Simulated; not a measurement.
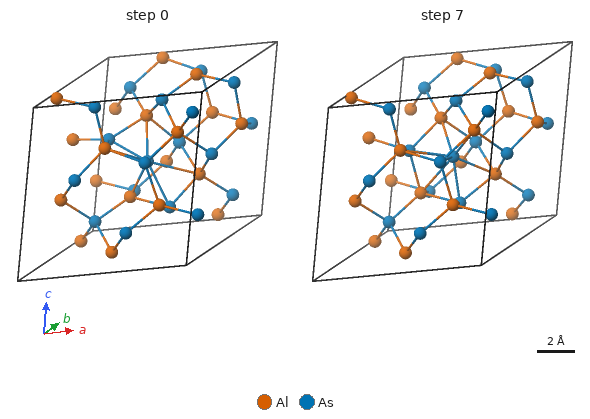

The structure of a defect cell of composition Al$_{18}$As$_{19}$ (cell charge +3) before (left) and after (right) a relaxation, at one scale.

The picture is a ball-and-stick view of the cell of the calculation (origin shifted), seen slightly off an axis.

Case: As interstitial, charge +3, atoms relaxed at the host's cell.

The calculation used DFT PBE, scalar-relativistic, plane waves, PAW. (plane-wave cutoff 420 eV; k-point mesh 2 × 2 × 2; occupations gaussian; smearing width 0.01 eV; mesh shifted by (0.5, 0.5, 0.5); no spin polarisation; atoms relaxed in a fixed cell; force threshold 0.025 eV/Å; at most 45 steps)

Describe what moved and what it gained.

Answer. An As atom moves most: 0.77 Å along [3 −1 1]. By element the largest moves are As 0.77 Å, Al 0.33 Å. The lattice vectors keep their values. Among the contacts that change: Al–As 3.449 → 2.534 Å, As–As 3.307 → 4.057 Å, Al–As 2.538 → 3.247 Å, As–As 3.793 → 3.102 Å. Among the angles between lasting bonds that change: As–As–As 142.7° → 98.9°, Al–As–As 144.4° → 169.8°, As–Al–As 84.3° → 105.6°. Over 7 geometry steps the energy falls by 0.785 eV per cell of the calculation. Largest force component: 0.55 eV/Å at the start, 0.0084 eV/Å at the end.

Limits of the set-up: the cell is charged, on a uniform background, and energies carry no finite-size correction.

The PBE relaxation behind this (37 atoms in its input) took 3.7 min (wall time) on 4 threads of Intel Xeon Platinum 8259CL (Skylake/Cascade Lake), with a peak memory of 3.3 GiB. The command was `dft run input.yaml --threads 4 --pin off --max-ram 10240MiB --backend cpu --events-out ev --progress --plain --runs-dir out`. The machine was shared with other jobs. The program was a development build.
